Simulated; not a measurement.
## Electronic structure of SiO2 in real space

```
Si O
1.0
     7.24330    0.00000    0.00000
     0.00000    7.24330    0.00000
     0.00000    0.00000   12.21405
Si O
10 20
Direct
  0.00000 0.00000 0.00000
  0.50000 0.50000 0.50000
  0.20576 0.00000 0.78788
  0.70576 0.50000 0.28788
  0.00000 0.79424 0.21212
  0.50000 0.29424 0.71212
  0.00000 0.20576 0.21212
  0.50000 0.70576 0.71212
  0.29424 0.50000 0.28788
  0.79424 0.00000 0.78788
  0.00000 0.18267 0.07867
  0.50000 0.68267 0.57867
  0.18267 0.00000 0.92133
  0.68267 0.50000 0.42133
  0.31733 0.50000 0.42133
  0.81733 0.00000 0.92133
  0.00000 0.81733 0.07867
  0.50000 0.31733 0.57867
  0.00000 0.00000 0.73288
  0.50000 0.50000 0.23288
  0.00000 0.00000 0.26712
  0.50000 0.50000 0.76712
  0.81588 0.31588 0.25000
  0.31588 0.81588 0.75000
  0.31588 0.18412 0.75000
  0.81588 0.68412 0.25000
  0.18412 0.31588 0.25000
  0.68412 0.81588 0.75000
  0.18412 0.68412 0.25000
  0.68412 0.18412 0.75000
```

Space group I-4m2; a structure from a database of computed crystals, not necessarily the ambient phase; started from the database structure prototype, which need not be the ambient phase.

These are results of an electronic-structure code, DFT, PBE, plane waves, PAW, not measurements.

Core electrons are frozen (PAW), and the valence fields are smoothed inside the atomic spheres.

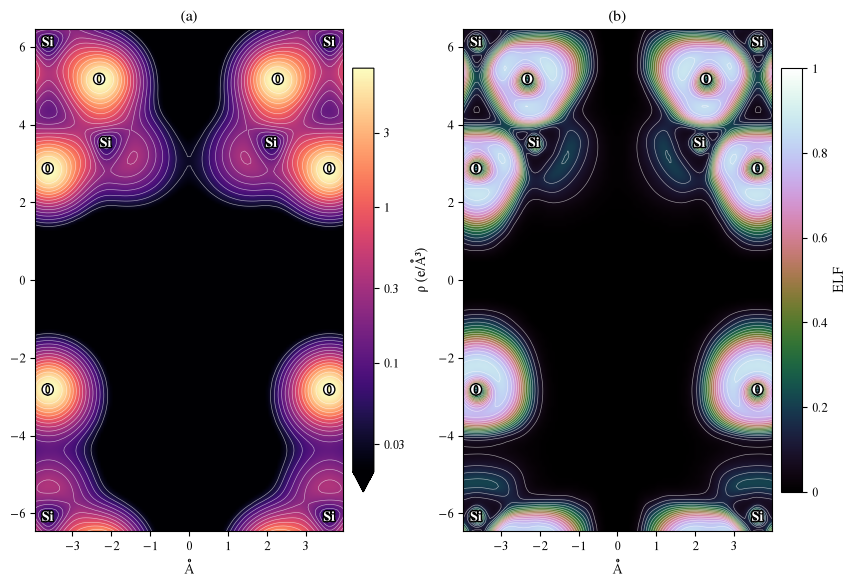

Figure 1. (a) valence charge density (pseudo); (b) ELF on the (010) plane of the conventional cell.

Question: What does the map show?

Answer: The plane passes through Si and O nuclei.
Si–O (1.64 Å): the density is about 1.2 e/Å³ at the midpoint; the ELF peaks at about 0.85 between the atoms: a polar covalent bond.
The density dies away to nearly zero in the voids.
The ELF also peaks beside O, away from the bonds: lone-pair regions.

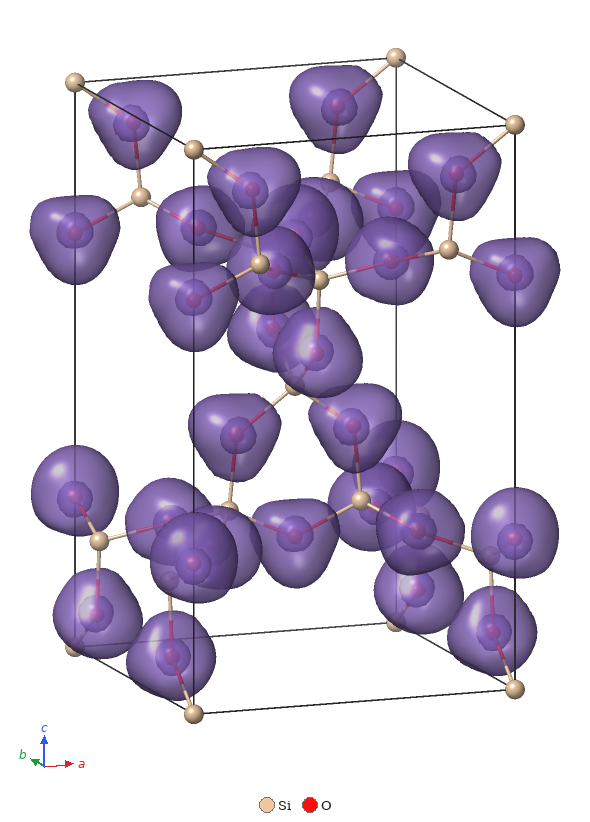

Figure 2. Isosurface of the electron localisation function at 0.7 (purple), seen at an oblique angle. Core shells and regions of very low density are left out. Sticks mark near contacts.

Question: Where are the electrons localised?

Answer: The ELF exceeds this value in 20 regions on O in which the atom's valence shell and bonds are merged, counted in one cell of 30 atoms. Any copies at cell faces, edges or corners count once.


Si–O (1.62 Å): the ELF peaks at about 0.85 between the atoms (a short, strongly polar bond).

Question: Does the calculation give a band gap?

Answer: It is gapped, with a Kohn–Sham gap of 5.6 eV on the k-point mesh (the band edges may lie off the mesh, which would make the gap smaller).

The PBE relaxation behind this (15 atoms in its input) took 27 s (wall time) on one NVIDIA H100 GPU, with 2 threads of AMD EPYC 7R13 (Zen 3). The host was shared, so the time is rough. The program was a development build.
